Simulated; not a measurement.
# Ti16InO32: molecular dynamics

System: Ti16InO32 (defect cell, 49 atoms in the cell).
Method: DFT PBEsol, scalar-relativistic, plane waves, PAW, PAW set soft_1.

The structure derives from an entry of the Crystallography Open Database. One setting was made poor on purpose. It belongs to a series of runs on one base structure; here: an input spoilt on purpose.

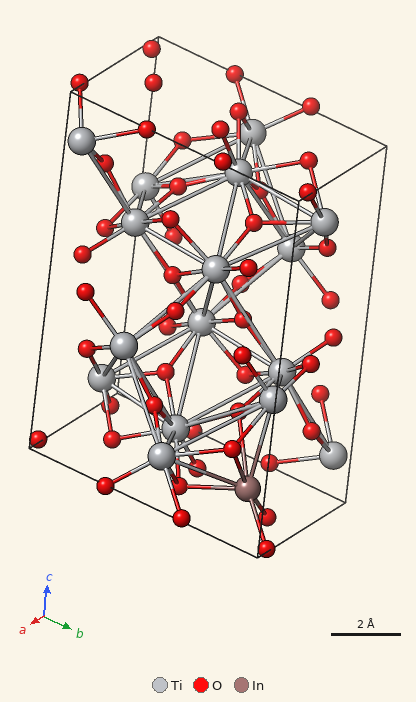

The input geometry (ball-and-stick view of the reduced cell, seen slightly off an axis). An atom can appear more than once, as a periodic image.

## The input
```yaml
accuracy: low
crystal:
  lattice:
    - [0.0, 9.174, 5.449]
    - [5.138, 0.0, 5.449]
    - [5.138, 9.174, 0.0]
  atoms:
    - { symbol: Ti, position: [0.44491307, 0.45257284, 0.67753094] }
    - { symbol: Ti, position: [0.93009124, 0.17401055, 0.46512181] }
    - { symbol: Ti, position: [0.18750722, 0.42328777, 0.43800376] }
    - { symbol: Ti, position: [0.45086523, 0.95270705, 0.42459427] }
    - { symbol: Ti, position: [0.0508021, 0.05714985, 0.81766477], spin: 0.05 }
    - { symbol: Ti, position: [0.5817059, 0.31492659, 0.05054939] }
    - { symbol: Ti, position: [0.31704975, 0.07794743, 0.05556373] }
    - { symbol: Ti, position: [0.07480608, 0.56938783, 0.05711528], spin: 0.21 }
    - { symbol: O, position: [0.03621885, 0.82511196, 0.9675421] }
    - { symbol: O, position: [0.16421144, 0.98205973, 0.32778852] }
    - { symbol: O, position: [0.48463541, 0.1638222, 0.02395526] }
    - { symbol: O, position: [0.32575112, 0.02458515, 0.66506179] }
    - { symbol: O, position: [0.47895874, 0.67349096, 0.50833142] }
    - { symbol: O, position: [0.33765495, 0.51306254, 0.17272246] }
    - { symbol: O, position: [0.01507019, 0.33272851, 0.48183393] }
    - { symbol: O, position: [0.17993505, 0.47215586, 0.82759964] }
    - { symbol: O, position: [0.34213009, 0.55176288, 0.89196864] }
    - { symbol: O, position: [0.71919016, 0.39045626, 0.54464336] }
    - { symbol: O, position: [0.4037601, 0.2122461, 0.32995367] }
    - { symbol: O, position: [0.54700187, 0.84229841, 0.21455232] }
    - { symbol: O, position: [0.1677059, 0.94401189, 0.60123253] }
    - { symbol: O, position: [0.78920468, 0.10019043, 0.94349624] }
    - { symbol: O, position: [0.09428361, 0.28539627, 0.17001445] }
    - { symbol: O, position: [0.94396428, 0.64995107, 0.29371815] }
    - { symbol: Ti, position: [0.95707024, 0.91059042, 0.17621195], spin: 0.27 }
    - { symbol: Ti, position: [0.42430766, 0.68200455, 0.954084] }
    - { symbol: Ti, position: [0.67763524, 0.92688817, 0.94890789] }
    - { symbol: Ti, position: [0.96132148, 0.45859896, 0.89726527] }
    - { symbol: Ti, position: [0.54124631, 0.5782045, 0.30863961] }
    - { symbol: Ti, position: [0.07983851, 0.8168689, 0.55279555] }
    - { symbol: Ti, position: [0.81729737, 0.57591371, 0.5587663] }
    - { symbol: Ti, position: [0.54144306, 0.03692283, 0.59701663] }
    - { symbol: O, position: [0.52858959, 0.32790454, 0.47725363] }
    - { symbol: O, position: [0.66256474, 0.48091997, 0.82819596] }
    - { symbol: O, position: [0.98495673, 0.66092947, 0.52602602] }
    - { symbol: O, position: [0.83216568, 0.55829626, 0.14400954] }
    - { symbol: O, position: [0.97255888, 0.17801784, 0.01673769] }
    - { symbol: O, position: [0.83657645, 0.01173719, 0.67958666] }
    - { symbol: O, position: [0.51471094, 0.83765785, 0.9747555] }
    - { symbol: O, position: [0.67467685, 0.97364899, 0.34073948] }
    - { symbol: O, position: [0.83256084, 0.03082212, 0.41666722] }
    - { symbol: O, position: [0.21175796, 0.89690649, 0.05613802] }
    - { symbol: O, position: [0.8990081, 0.7137234, 0.82930808] }
    - { symbol: O, position: [0.0634471, 0.33358019, 0.70372717] }
    - { symbol: O, position: [0.6725932, 0.44589947, 0.09751141] }
    - { symbol: O, position: [0.28804968, 0.60113358, 0.44209921] }
    - { symbol: O, position: [0.5967444, 0.78185902, 0.67201248] }
    - { symbol: O, position: [0.44058857, 0.1677944, 0.78986072] }
    - { symbol: In, position: [0.8292817, 0.28631285, 0.2681008] }
magnetization:
  spin_polarized: true
basis:
  ecutwfc: 420.0
kpoints:
  mp_grid: { grid: [1, 1, 1] }
hamiltonian:
  xc: pbesol
  pseudopotentials: { kind: paw, paw: { folder: soft_1 } }
scf:
  occupations: { method: fermi_dirac, width: 0.05 }
  lower_state_search: "off"
  max_iter: 85
md:
  timestep: 1
  n_steps: 25
  ensemble: berendsen
  temperature: 840.0
  initial_velocities: maxwell_boltzmann
  seed: 864190
  nose_hoover: { tau: 200.0, chain_length: 1 }
```

Command:
```bash
dft run input.yaml --threads 4 --pin off --max-ram 10240MiB --backend cpu --events-out ev --progress --plain --runs-dir out
```

## What the program printed
```
Error: YAML parse error: error: line 73 column 13: unknown variant `berendsen`, expected one of nve, nve_milne, nvt_langevin, nvt_nose_hoover, npt_langevin
  --> <input>:73:13
   |
71 |   timestep: 1
72 |   n_steps: 25
73 |   ensemble: berendsen
   |             ^ unknown variant `berendsen`, expected one of nve, nve_milne, nvt_langevin, nvt_nose_hoover, npt_langevin
74 |   temperature: 840.0
75 |   initial_velocities: maxwell_boltzmann
   |
```

## Outcome

- outcome: refused by the program
- hardware: 4 threads of Arm Neoverse V1, 24 GiB of memory available, shared host

## What went wrong

The program refused the input: “YAML parse error: error: line 73 column 13: unknown variant `berendsen`, expected one of nve, nve_milne, nvt_langevin, nvt_nose_hoover, npt_langevin --> <input>:73:13 | 71 | timestep: 1 72 | n_steps: 25 73 | ensemble: berendsen | ^ unknown variant `berendsen`, expected one of nve, nve_milne, nvt_langevin, …” A deliberately poor setting: bad input. The input asks for low accuracy.

Timing: the PBEsol dynamics run behind this (49 atoms in its input) lasted 0.02 s of wall time on 4 threads of Arm Neoverse V1. The machine was shared with other jobs. The program was a development build.
